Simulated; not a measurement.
# Ga$_{2}$O$_{3}$: a failed or faulty run and its cure

System: Ga$_{2}$O$_{3}$ (R32, 10 atoms in the cell).
Method of run A: DFT, pbe96, plane waves, PAW.

The structure derives from an entry of the Crystallography Open Database. Text and figures count atoms from 1; the logs count them from 0 in places.

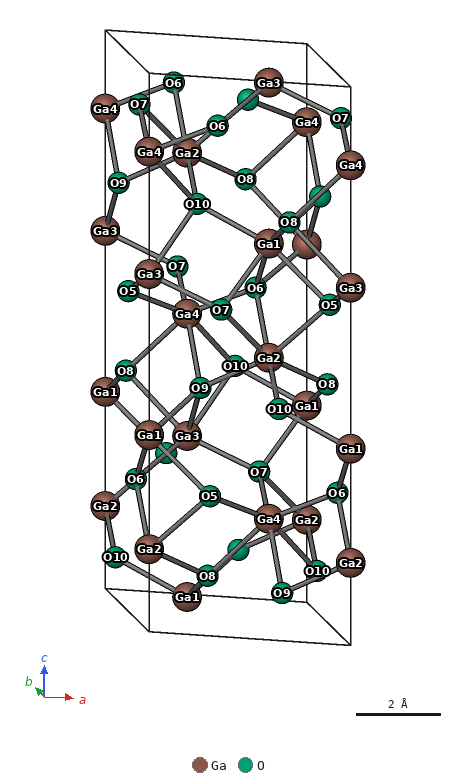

**Figure 1.** The input geometry (ball-and-stick view of the cell 3 times as large as that of the calculation, set on its symmetry axes, seen slightly off an axis; atoms are numbered from 1 in the order of the input). An atom can appear more than once, as a periodic image. Near neighbours in the periodic cell (some may lie outside the picture): Ga has 6 O at 1.93 to 2.14 Å; O has 4 Ga at 1.93 to 2.14 Å.

### Input file, run A
```yaml
crystal:
  lattice:
    - [2.5287245564, 1.4599598033, 4.5410352127]
    - [-2.5287245564, 1.4599598033, 4.5410352127]
    - [0.0, -2.9199196066, 4.5410352127]
  atoms:
    - { symbol: Ga, position: [0.3521985188, 0.3521985188, 0.3521985188] }
    - { symbol: Ga, position: [0.1478014812, 0.1478014812, 0.1478014812] }
    - { symbol: Ga, position: [0.640461011, 0.640461011, 0.640461011] }
    - { symbol: Ga, position: [0.859538989, 0.859538989, 0.859538989] }
    - { symbol: O, position: [0.5523018518, 0.9476981482, 0.25] }
    - { symbol: O, position: [0.25, 0.5523018518, 0.9476981482] }
    - { symbol: O, position: [0.9476981482, 0.25, 0.5523018518] }
    - { symbol: O, position: [0.4459551854, 0.0540448146, 0.75] }
    - { symbol: O, position: [0.75, 0.4459551854, 0.0540448146] }
    - { symbol: O, position: [0.0540448146, 0.75, 0.4459551854] }
basis:
  ecutwfc: 420
kpoints:
  mp_grid: { grid: [6, 6, 6] }
hamiltonian:
  xc: pbe96
scf:
  occupations: { method: gaussian, width: 0.05 }
  max_iter: 60
output:
  forces: true
  eigenvalues: true
  stress: true
```

Command:
```bash
dft run input.yaml --threads 2 --pin off --max-ram 5120MiB --backend cpu --events-out ev --progress --plain --runs-dir out
```

Hardware: 2 threads of Intel Xeon @ 2.50GHz (Skylake/Cascade Lake), 32 GiB of memory available, shared host.

### Output (run A)
```
Error: YAML parse error: error: line 22 column 7: hamiltonian.xc: unknown variant `pbe96`, expected one of `lda`, `lda-pw`, `pw92`, `pbe`, `pbesol`, `rpbe`, `revpbe`, `blyp`, `pbe0`, `revpbe0`, `b3lyp`, `b3lyp5`, `hse06`, `wpbeh`, `hiss`, `lc_wpbe`, `cam_b3lyp`, `hf`, `r2scan`, `r2scanh`, `r2scan0`, `r2scan50`
  --> <input>:22:7
   |
20 |   mp_grid: { grid: [6, 6, 6] }
21 | hamiltonian:
22 |   xc: pbe96
   |       ^ hamiltonian.xc: unknown variant `pbe96`, expected one of `lda`, `lda-pw`, `pw92`, `pbe`, `pbesol`, `rpbe`, `revpbe`, `blyp`, `pbe0`, `revpbe0`, `b3lyp`, `b3lyp5`, `hse06`, `wpbeh`, `hiss`, `lc_wpbe`, `cam_b3lyp`, `hf`, `r2scan`, `r2scanh`, `r2scan0`, `r2scan50`
23 | scf:
24 |   occupations: { method: gaussian, width: 0.05 }
   |
```

> What went wrong, and how is the input to be mended?

A setting was made wrong on purpose: an unknown functional (`hamiltonian.xc`). The program refused the input: “YAML parse error: error: line 22 column 7: hamiltonian.xc: unknown variant `pbe96`, expected one of `lda`, `lda-pw`, `pw92`, `pbe`, `pbesol`, `rpbe`, `revpbe`, `blyp`, `pbe0`, `revpbe0`, `b3lyp`, `b3lyp5`, `hse06`, `wpbeh`, `hiss`, `lc_wpbe`, `cam_b3lyp`, `hf`, `r2scan`, `r2scanh`, `r2scan0`, `r2scan50` --> …”

A run of the same system that converges differs from this input as follows (lines with − go, lines with + come):
```diff
-  xc: pbe96
+  xc: pbe
-  max_iter: 60
```

### Output, shortened to warnings, some set-up lines, iterations and results (run B)
```
Basis set: ecut = 420 eV, 1929 PW (Γ), exchange–correlation on 80×80×80 points (8 copies of the dense FFT grid, shifted against one another)
Symmetry: 6 space group operations
k-points: 32 of 216 (time reversal used)
Initial density: superposition of atomic densities (neutral atoms: chi_scale 0, normalization atom), corrected by the library's trained network
[...]
SCF iter   1: F=—  HF=-18539.683319 eV  |F-HF|=—  |Δ(HF+E_count)|=         —  Δρ=1.09e-3  dr2=3.05e-4  ethr=1.77e-3  ⟨swp⟩=6.1  Hψ=6284  notcnv=0  defer=16
SCF iter   2: F=—  HF=-18539.683654 eV  |F-HF|=—  |Δ(HF+E_count)|=   3.35e-4  Δρ=5.96e-4  dr2=8.05e-5  ethr=3.47e-7  ⟨swp⟩=2.7  Hψ=3766  notcnv=0  defer=73
SCF iter   3: F=—  HF=-18539.684083 eV  |F-HF|=—  |Δ(HF+E_count)|=   4.29e-4  Δρ=1.95e-4  dr2=1.71e-5  ethr=9.15e-8  ⟨swp⟩=2.0  Hψ=2991  notcnv=0  defer=22
SCF iter   4: F=—  HF=-18539.684097 eV  |F-HF|=—  |Δ(HF+E_count)|=   1.32e-5  Δρ=4.85e-5  dr2=1.19e-6  ethr=1.95e-8  ⟨swp⟩=2.0  Hψ=2799  notcnv=0  defer=22
SCF iter   5: F=—  HF=-18539.684100 eV  |F-HF|=—  |Δ(HF+E_count)|=   3.01e-6  Δρ=1.44e-5  dr2=1.42e-7  ethr=1.35e-9  ⟨swp⟩=2.0  Hψ=2985  notcnv=0  defer=22
SCF iter   6: F=-18539.684100 eV  HF=-18539.684100 eV  |F-HF|=1.73e-8  |Δ(HF+E_count)|=   3.91e-7  Δρ=7.88e-6  dr2=5.09e-8  ethr=1.14e-10  ⟨swp⟩=8.3  Hψ=6840  notcnv=0
SCF 1 converged in 6 iterations: F = -18539.684100 eV  dr2 = 5.09e-8
SCF converged after 6 iterations
Free energy (F): -18539.684100 eV
Harris-Foulkes:  -18539.684100 eV  (|F-HF|=1.73e-8)
Internal energy: -18539.684100 eV  (E = F + TS)
E sigma→0 (E₀):  -18539.684100 eV
Fermi energy:    9.835507 eV
--- Per-component energies (eV) ---
  E_band       = -39.609822
  E_kinetic    = 1517.204261
  E_local      = -8672.052560  (includes V_loc(G=0)·N_el)
  E_nonlocal   = 2022.694588
  E_hartree    = 3905.989655
  E_xc         = -711.235017
  E_vxc        = -788.909178  (∫ρ·V_xc dr)
  E_paw        = -8945.942345  (= ΣΔE_a)
  E_vpaw       = -1930.529711  (= ΣTr[D̂ρ^β])
  E_aug_tail   = 0.014319  (compensation charges beyond the density's cutoff)
  E_ewald      = -7656.357000
  E_smearing   = -0.000000  (= −TS)
  E_closure    = -0.000000  (closes the sum)
  Σ components = -18539.684100   (vs F -18539.684100, Δ=0.00e0)
--- Forces (eV/Å), atoms counted from 1 ---
  atom   1  Ga     0.00000000     0.00000000     1.36831739
  atom   2  Ga     0.00000000    -0.00000000    -1.36831739
  atom   3  Ga    -0.00000000     0.00000000     1.22686904
  atom   4  Ga    -0.00000000    -0.00000000    -1.22686904
  atom   5  O      0.04372378     0.00000000    -0.00000000
  atom   6  O     -0.02186189     0.03786591    -0.00000000
  atom   7  O     -0.02186189    -0.03786591     0.00000000
  atom   8  O      0.01262939     0.00000000    -0.00000000
  atom   9  O     -0.00631470     0.01093737     0.00000000
  atom  10  O     -0.00631470    -0.01093737    -0.00000000
  max |Σ_I F_I| component: 2.21e-16 eV/Å
--- Stress (GPa, compression-positive) ---
        0.483631       0.000000       0.000000
        0.000000       0.483631       0.000000
        0.000000       0.000000       0.059672
  P = ⅓ Tr σ = 0.3423 GPa (3.423 kbar)
```

### The two runs side by side

| quantity | run A | run B |
| --- | --- | --- |
| outcome | refused | converged |
| free energy per atom (eV) | – | −1853.9684 |
| gap on the mesh (eV) | – | 2.29 |
| pressure (GPa) | – | 0.34 |
| volume per atom (Å³) | – | 10.06 |
| largest force (eV/Å) | – | 1.368 |
| SCF iterations | – | 6 |
| irreducible k-points | – | 32 |
| plane waves at Γ | – | 1929 |
